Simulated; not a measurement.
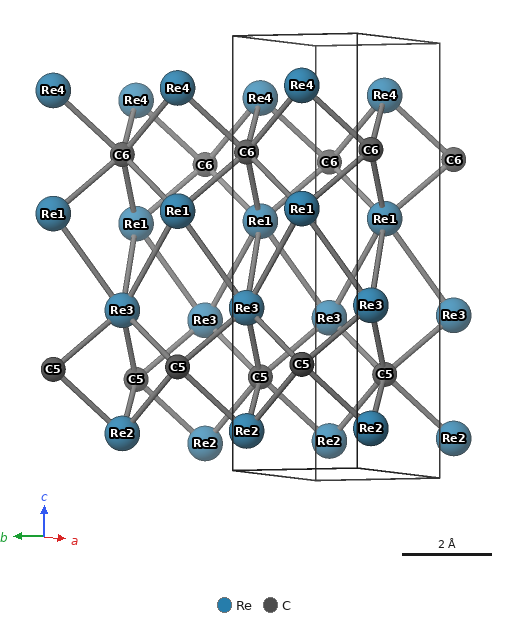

Fig. 1: The structure (ball-and-stick view of the cell of the calculation, repeated 2 × 3 × 1, seen at an oblique angle; atoms are numbered from 1 in the order of the input). An atom can appear more than once, as a periodic image.

## Two runs on Re2C

System: Re2C (P6₃/mmc, 6 atoms in the cell).
Method of run 1: DFT PBEsol, scalar-relativistic, plane waves, PAW, no spin polarisation.

The structure derives from a Materials Project entry. Text and figures count atoms from 1; the logs count them from 0 in places.

**Input, run 1**
```yaml
crystal:
  lattice:
    - [2.8557741595, 0.0, 0.0]
    - [-1.4278870797, 2.4731729696, 0.0]
    - [0.0, 0.0, 9.86285972]
  atoms:
    - { symbol: Re, position: [0.33333333, 0.66666667, 0.60834981] }
    - { symbol: Re, position: [0.66666667, 0.33333333, 0.10834981] }
    - { symbol: Re, position: [0.66666667, 0.33333333, 0.39165019] }
    - { symbol: Re, position: [0.33333333, 0.66666667, 0.89165019] }
    - { symbol: C, position: [0.33333333, 0.66666667, 0.25] }
    - { symbol: C, position: [0.66666667, 0.33333333, 0.75] }
basis:
  ecutwfc: 420
kpoints:
  mp_grid: { grid: [12, 12, 4] }
hamiltonian:
  xc: pbesol
scf:
  occupations: { method: gaussian, width: 0.1 }
output:
  forces: true
  stress: true
  eigenvalues: true
  populations: true
```

Command:
```bash
dft run input.yaml --threads 2 --pin off --max-ram 5120MiB --backend cpu --events-out ev --progress --plain --runs-dir out
```

Hardware: 2 threads of Arm Neoverse V2, 24 GiB of memory available, shared host.

**Output, shortened to warnings, some set-up lines, iterations and results (run 1)**
```
Basis set: ecut = 420 eV, 1365 PW (Γ), exchange–correlation on 40×40×144 points (8 copies of the dense FFT grid, shifted against one another)
Symmetry: 24 space group operations
k-points: 57 of 576
Initial density: superposition of atomic densities (neutral atoms: chi_scale 0, normalization atom), corrected by the library's trained network
[...]
SCF iter   1: F=—  HF=-43443.094653 eV  |F-HF|=—  |Δ(HF+E_count)|=         —  Δρ=1.65e-2  dr2=2.32e-1  ethr=1.77e-3  ⟨swp⟩=5.4  Hψ=8196  notcnv=0
SCF iter   2: F=—  HF=-43443.061885 eV  |F-HF|=—  |Δ(HF+E_count)|=   3.28e-2  Δρ=8.27e-3  dr2=5.65e-2  ethr=3.42e-4  ⟨swp⟩=1.1  Hψ=2799  notcnv=0  defer=1
SCF iter   3: F=—  HF=-43443.051718 eV  |F-HF|=—  |Δ(HF+E_count)|=   1.02e-2  Δρ=1.23e-3  dr2=1.18e-3  ethr=8.31e-5  ⟨swp⟩=2.0  Hψ=3251  notcnv=0  defer=1
SCF iter   4: F=—  HF=-43443.051500 eV  |F-HF|=—  |Δ(HF+E_count)|=   2.18e-4  Δρ=1.66e-4  dr2=2.00e-5  ethr=1.74e-6  ⟨swp⟩=2.0  Hψ=3158  notcnv=0  defer=1
SCF iter   5: F=—  HF=-43443.051486 eV  |F-HF|=—  |Δ(HF+E_count)|=   1.31e-5  Δρ=3.53e-5  dr2=2.18e-6  ethr=2.93e-8  ⟨swp⟩=2.0  Hψ=3180  notcnv=0  defer=5
SCF iter   6: F=-43443.051486 eV  HF=-43443.051486 eV  |F-HF|=1.36e-8  |Δ(HF+E_count)|=   4.32e-7  Δρ=8.10e-6  dr2=4.13e-8  ethr=1.47e-10  ⟨swp⟩=7.1  Hψ=10490  notcnv=0
SCF 1 converged in 6 iterations: F = -43443.051486 eV  dr2 = 4.13e-8
SCF converged after 6 iterations
Free energy (F): -43443.051486 eV
Harris-Foulkes:  -43443.051486 eV  (|F-HF|=1.36e-8)
Internal energy: -43443.047236 eV  (E = F + TS)
E sigma→0 (E₀):  -43443.049361 eV
Entropy (-TS):   -0.004250 eV (-0.708 meV/atom)
Fermi energy:    22.757079 eV
--- Per-component energies (eV) ---
  E_band       = -286.645153
  E_kinetic    = 2343.960899
  E_local      = -3293.377581  (includes V_loc(G=0)·N_el)
  E_nonlocal   = 252.259292
  E_hartree    = 1170.425046
  E_xc         = -1702.761662
  E_vxc        = -1337.904914  (∫ρ·V_xc dr)
  E_paw        = -34312.076732  (= ΣΔE_a)
  E_vpaw       = -592.433733  (= ΣTr[D̂ρ^β])
  E_aug_tail   = -0.000280  (compensation charges beyond the density's cutoff)
  E_ewald      = -7902.451464
  E_core_change = 0.975247  (= ΣΔE_core)
  E_smearing   = -0.004250  (= −TS)
  E_closure    = 0.000000  (closes the sum)
  Σ components = -43443.051486   (vs F -43443.051486, Δ=0.00e0)
--- Forces (eV/Å), atoms counted from 1 ---
  atom   1  Re    -0.00000000     0.00000000     0.05447578
  atom   2  Re     0.00000000     0.00000000     0.05447578
  atom   3  Re     0.00000000    -0.00000000    -0.05447578
  atom   4  Re    -0.00000000    -0.00000000    -0.05447578
  atom   5  C      0.00000000     0.00000000     0.00000000
  atom   6  C     -0.00000000    -0.00000000     0.00000000
  max |Σ_I F_I| component: 2.31e-18 eV/Å
--- Stress (GPa, compression-positive) ---
       -8.038559      -0.000000       0.000000
       -0.000000      -8.038559      -0.000000
        0.000000      -0.000000      -7.166752
  P = ⅓ Tr σ = -7.7480 GPa (-77.480 kbar)
--- Löwdin populations: 6 sites ---
  site symbol       q [e]
     0     Re     14.5148
     1     Re     14.5148
     2     Re     14.5148
     3     Re     14.5148
     4      C      4.7103
     5      C      4.7103
  spilling = 0.007653 (of n_electrons = 68.000000)
```

Run 2 used a changed input.

**The two runs side by side**

| quantity | run 1 | run 2 |
| --- | --- | --- |
| outcome | converged | converged |
| free energy per atom (eV) | −7240.5086 | −7240.5119 |
| energy per atom, smearing taken to zero (eV) | −7240.5082 | −7240.5115 |
| gap on the mesh (eV) | 0.00 | 0.00 |
| pressure (GPa) | −7.75 | −7.78 |
| largest force (eV/Å) | 0.054 | 0.001 |
| SCF iterations | 6 | 6 |
| irreducible k-points | 57 | 14 |
| plane waves at Γ | 1365 | 1365 |
| wall time (shared host) | 4.9 s | 1.1 s |

What was changed in the input?

The change (lines with − go, lines with + come):
```diff
-  mp_grid: { grid: [12, 12, 4] }
+  mp_grid: { grid: [6, 6, 2] }
-  populations: true
```

The free energy of run 2 is 3.3 meV per atom lower, which measures how much it depends on this numerical setting. The largest force goes from 0.054 to 0.001 eV/Å. The number of SCF iterations is the same. The irreducible k-points go from 57 to 14.

**Output, shortened to warnings, some set-up lines, iterations and results (run 2)**
```
Basis set: ecut = 420 eV, 1365 PW (Γ), exchange–correlation on 40×40×144 points (8 copies of the dense FFT grid, shifted against one another)
Symmetry: 24 space group operations
k-points: 14 of 72
Initial density: superposition of atomic densities (neutral atoms: chi_scale 0, normalization atom), corrected by the library's trained network
[...]
SCF iter   1: F=—  HF=-43443.116654 eV  |F-HF|=—  |Δ(HF+E_count)|=         —  Δρ=1.68e-2  dr2=2.34e-1  ethr=1.77e-3  ⟨swp⟩=5.4  Hψ=2003  notcnv=0
SCF iter   2: F=—  HF=-43443.079840 eV  |F-HF|=—  |Δ(HF+E_count)|=   3.68e-2  Δρ=8.01e-3  dr2=4.38e-2  ethr=3.43e-4  ⟨swp⟩=1.2  Hψ=695  notcnv=0
SCF iter   3: F=—  HF=-43443.071473 eV  |F-HF|=—  |Δ(HF+E_count)|=   8.37e-3  Δρ=1.43e-3  dr2=8.58e-4  ethr=6.44e-5  ⟨swp⟩=2.0  Hψ=801  notcnv=0
SCF iter   4: F=—  HF=-43443.071381 eV  |F-HF|=—  |Δ(HF+E_count)|=   9.16e-5  Δρ=1.59e-4  dr2=1.03e-5  ethr=1.26e-6  ⟨swp⟩=2.0  Hψ=768  notcnv=0
SCF iter   5: F=—  HF=-43443.071353 eV  |F-HF|=—  |Δ(HF+E_count)|=   2.87e-5  Δρ=2.89e-5  dr2=6.60e-7  ethr=1.52e-8  ⟨swp⟩=2.0  Hψ=803  notcnv=0
SCF iter   6: F=-43443.071353 eV  HF=-43443.071353 eV  |F-HF|=8.42e-9  |Δ(HF+E_count)|=   9.70e-8  Δρ=5.30e-6  dr2=1.79e-8  ethr=1.47e-10  ⟨swp⟩=8.1  Hψ=2373  notcnv=0
SCF 1 converged in 6 iterations: F = -43443.071353 eV  dr2 = 1.79e-8
SCF converged after 6 iterations
Free energy (F): -43443.071353 eV
Harris-Foulkes:  -43443.071353 eV  (|F-HF|=8.42e-9)
Internal energy: -43443.066483 eV  (E = F + TS)
E sigma→0 (E₀):  -43443.068918 eV
Entropy (-TS):   -0.004869 eV (-0.812 meV/atom)
Fermi energy:    22.817984 eV
--- Per-component energies (eV) ---
  E_band       = -286.715283
  E_kinetic    = 2343.942854
  E_local      = -3293.316162  (includes V_loc(G=0)·N_el)
  E_nonlocal   = 252.249250
  E_hartree    = 1170.376268
  E_xc         = -1702.767945
  E_vxc        = -1337.912385  (∫ρ·V_xc dr)
  E_paw        = -34312.074252  (= ΣΔE_a)
  E_vpaw       = -592.434542  (= ΣTr[D̂ρ^β])
  E_aug_tail   = -0.000280  (compensation charges beyond the density's cutoff)
  E_ewald      = -7902.451464
  E_core_change = 0.975247  (= ΣΔE_core)
  E_smearing   = -0.004869  (= −TS)
  E_closure    = -0.000000  (closes the sum)
  Σ components = -43443.071353   (vs F -43443.071353, Δ=0.00e0)
--- Forces (eV/Å), atoms counted from 1 ---
  atom   1  Re    -0.00000000    -0.00000000     0.00134638
  atom   2  Re     0.00000000     0.00000000     0.00134638
  atom   3  Re     0.00000000     0.00000000    -0.00134638
  atom   4  Re    -0.00000000    -0.00000000    -0.00134638
  atom   5  C      0.00000000     0.00000000     0.00000000
  atom   6  C     -0.00000000    -0.00000000     0.00000000
  max |Σ_I F_I| component: 5.55e-17 eV/Å
--- Stress (GPa, compression-positive) ---
       -8.306525      -0.000000       0.000000
       -0.000000      -8.306525      -0.000000
        0.000000      -0.000000      -6.717046
  P = ⅓ Tr σ = -7.7767 GPa (-77.767 kbar)
```

For both runs: Spin–orbit coupling is left out, which matters for Re. For run 1: The cell is under a tension of 7.7 GPa at this level, so it is not at its volume of zero pressure. For run 2: The cell is under a tension of 7.8 GPa at this level, so it is not at its volume of zero pressure.
